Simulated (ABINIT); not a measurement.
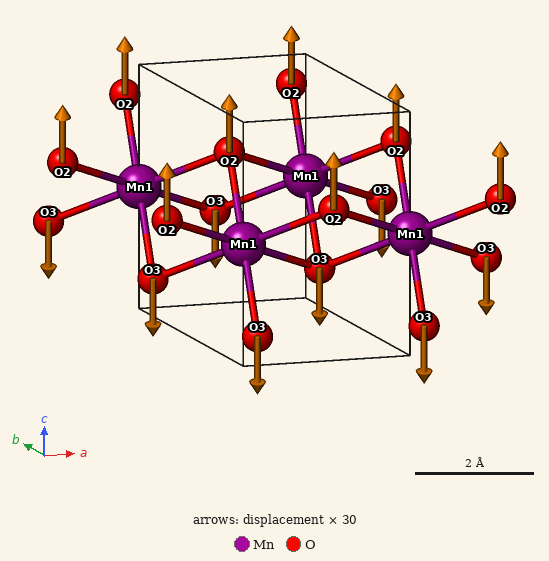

A relaxation of a crystal of MnO2 (set up in P-3m1). The starting structure is drawn; orange arrows show the displacements (the part carried along by the change of the cell is left out), 30 times their true length.

A ball-and-stick model of the cell of the calculation, seen from a free direction.

The run lets cell and atoms move.

All numbers below come from Kohn-Sham DFT of a periodic cell, LDA, JTH PAW LDA v2.0 (ABINIT).

The input:
```
# Pseudopotentials
pp_dirpath "./"
pseudos "Mn.LDA_PW-JTH.xml, O.LDA_PW-JTH.xml"

# Structure
acell 2.8565781804 2.8565781805 4.6013740589 Angstrom
rprim
     1.0000000000     0.0000000000     0.0000000000
    -0.5000000000     0.8660254038     0.0000000000
     0.0000000000     0.0000000000     1.0000000000
ntypat 2
znucl 25 8
natom 3
typat 1 2 2
xred
     0.0000000000     0.0000000000     0.5000000000
     0.3333333333     0.6666666667     0.7062925700
     0.6666666667     0.3333333333     0.2937074300
chkprim 0
chksymtnons 0
tolsym 1.0e-6

# Plane-wave basis
ecut 26.0
pawecutdg 48.0
pawovlp -1

# k points
kptopt 1
ngkpt 6 6 3
nshiftk 1
shiftk 0.0 0.0 0.0

# Exchange and correlation
ixc 7

# Bands and occupations
nband 19
occopt 3
tsmear 0.05 eV

# Spin
nsppol 2
spinat
     0.0000000000     0.0000000000     4.0000000000
     0.0000000000     0.0000000000     0.0000000000
     0.0000000000     0.0000000000     0.0000000000

# SCF cycle
nstep 100
tolvrs 1.0e-9

# Output
iomode 3
prtwf 0
prtden 0
prteig 0
prtebands 0
prtvol 2

# Relaxation
ionmov 22
ntime 60
tolmxf 0.0001
optcell 2
dilatmx 1.08
ecutsm 0.5
```

Command:
```bash
abinit run.abi > log 2>&1
```

**Which element moves most?**

Oxygen: up to 0.037 Å, against 0.000 Å for manganese.

**Describe the change and its energy.**

The largest moves relative to the cell, 0.037 Å, are those of O2 and O3. O3 goes along −c. Mn stays in place. The drawn cell changes as follows: a = b 2.857 → 2.823 Å (−1.2 %), c 4.601 → 4.381 Å (−4.8 %); the volume changes by −7.0 %. Near-neighbour distances that change, for instance: Mn1–O2 1.903 → 1.882 Å. The space group stays P-3m1 (No. 164). Over 10 geometry steps the energy falls by 10.4 meV per atom. The largest force component goes from 0.46 to 0.001 eV/Å. Pressure: −7.32 GPa at the start and −0.01 GPa at the end. The run took 7.3 min on 1 thread of Arm Neoverse V2, on a shared host, peak memory 0.14 GiB.

Limits of the set-up: without a dispersion correction the spacing of layers or molecules that only dispersion holds together is unreliable; only the magnetic order of this start and cell was tried (total moment 3.0 μB per cell).
